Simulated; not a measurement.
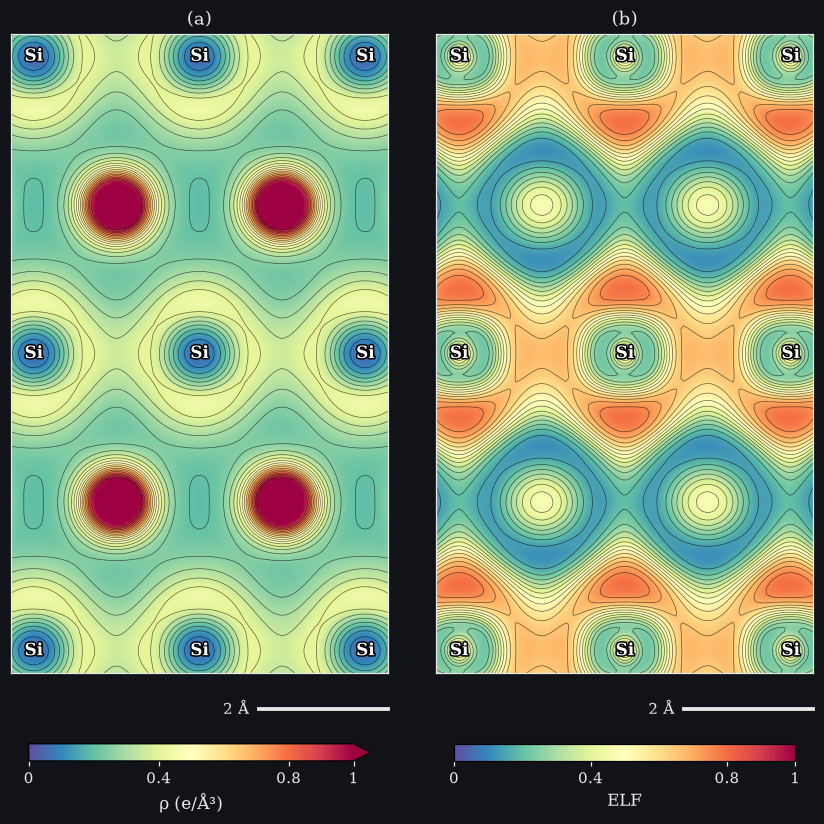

Figure. Hf$_{2}$Si. (a) valence pseudo-density; (b) electron localisation function on the (11̄0) plane of the conventional cell.

Space group I4/mcm; a cell that goes back to a database of computed crystals (as listed there, or changed since), not necessarily the ambient phase.

All numbers below come from DFT PBE+D3(BJ), scalar-relativistic, plane waves, PAW.

Core electrons are frozen (PAW), and the valence fields are smoothed inside the atomic spheres.

```
Hf Si
1.0
     6.51896    0.00000    0.00000
     0.00000    6.51896    0.00000
     0.00000    0.00000    5.14215
Hf Si
8 4
Direct
  0.15669 0.34331 0.00000
  0.65669 0.84331 0.50000
  0.34331 0.84331 0.00000
  0.84331 0.34331 0.50000
  0.34331 0.15669 0.50000
  0.84331 0.65669 0.00000
  0.65669 0.15669 0.00000
  0.15669 0.65669 0.50000
  0.00000 0.00000 0.25000
  0.50000 0.50000 0.75000
  0.00000 0.00000 0.75000
  0.50000 0.50000 0.25000
```

Describe what can be read from this map.

- The section cuts through Si sites.
- Atoms just off the plane (Hf, 0.9 Å away) can leave unmarked features too.
- Si–Si (2.57 Å): the density is about 0.36 e/Å³ at the midpoint; the ELF peaks at about 0.70 between the atoms.
- Between the atoms the lowest density in this plane is 0.19 e/Å³.

The PBE+D3(BJ) cell relaxation behind this (6 atoms in its input) needed 3.6 min of wall time on one thread of AMD EPYC 7R13 (Zen 3), with a peak memory of 0.85 GiB. The command was `dft run input.yaml --threads 1 --pin off --max-ram 2560MiB --backend cpu --events-out ev --progress --plain --runs-dir out`. The host was shared, and the program was a development build.
